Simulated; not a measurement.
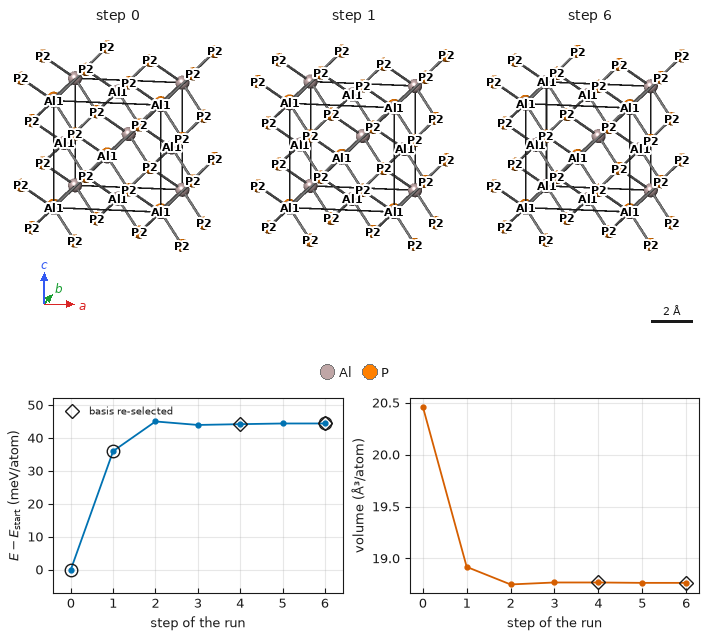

Frames of a relaxation of crystalline AlP (set up in F-43m), marked on the history of the run. A ball-and-stick model of the conventional cell (4 times the calculation's cell), seen slightly off an axis. Lengths and directions refer to the drawn axes.

Case: relaxed at 9 GPa.

Theory: DFT PBEsol, scalar-relativistic, plane waves, PAW. Settings: plane-wave cutoff 420 eV; k-point mesh 8 × 8 × 8; occupations fixed; target pressure 9 GPa; no spin polarisation; cell and atoms relaxed; force threshold 0.001 eV/Å; at most 60 steps.

Question: Describe the path.

Answer: No atom moves by more than 0.005 Å relative to the cell. The drawn cell changes as follows: a = b = c 5.470 → 5.315 Å (−2.8 %); the volume changes by −8.3 %. Near-neighbour distances that change, for instance: Al1–P2 2.369 → 2.301 Å. The space group stays F-43m (No. 216). The energy rises by 44.4 meV per atom in 4 accepted moves (6 points after the start). With the target pressure of 9 GPa, the enthalpy E + pV changes by −51.0 meV per atom. All forces vanish by symmetry, so only the cell relaxes. The pressure goes from 0.01 to 9.00 GPa. The SCF was repeated twice at an unchanged geometry on a basis and grid sized afresh for the cell, which shifted the energy by 0.2 meV per atom at most. Cost: 2.7 s on 1 thread of AMD EPYC 9R45 96-Core Processor (Zen 5), on a shared host, peak memory 0.36 GiB. Energy changes below include the shifts from bases selected anew. From step 0 to 1: volume −7.5 %, energy +36.0 meV per atom. From step 1 to 6: volume −0.8 %, energy +8.4 meV per atom.
